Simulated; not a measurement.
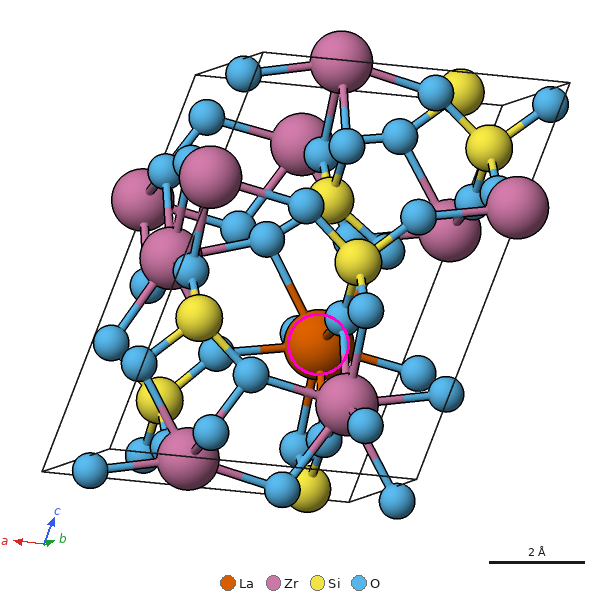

The crystal in a ball-and-stick representation, seen from a general direction. The lines enclose the supercell; boundary atoms appear with their images. The host is ZrSiO4, in a cell of 36 sites, and the cell carries a charge of -1. A ring marks the defect's site.

Question: Which defect is modelled here, and what are its neighbours?

Answer: Lanthanum on a zirconium site (a substitutional impurity). It is bonded to eight O at about 2.2 to 2.5 Å. Some metal-metal contacts may not be counted.

The atoms were relaxed in the host's cell with DFT PBE, scalar-relativistic, plane waves, PAW.

The PBE relaxation behind this (36 atoms in its input) took 23 s of wall time on 8 threads of Arm Neoverse V1, with a peak memory of 1.5 GiB. The machine was shared, so the time is rough. The program was a development build.
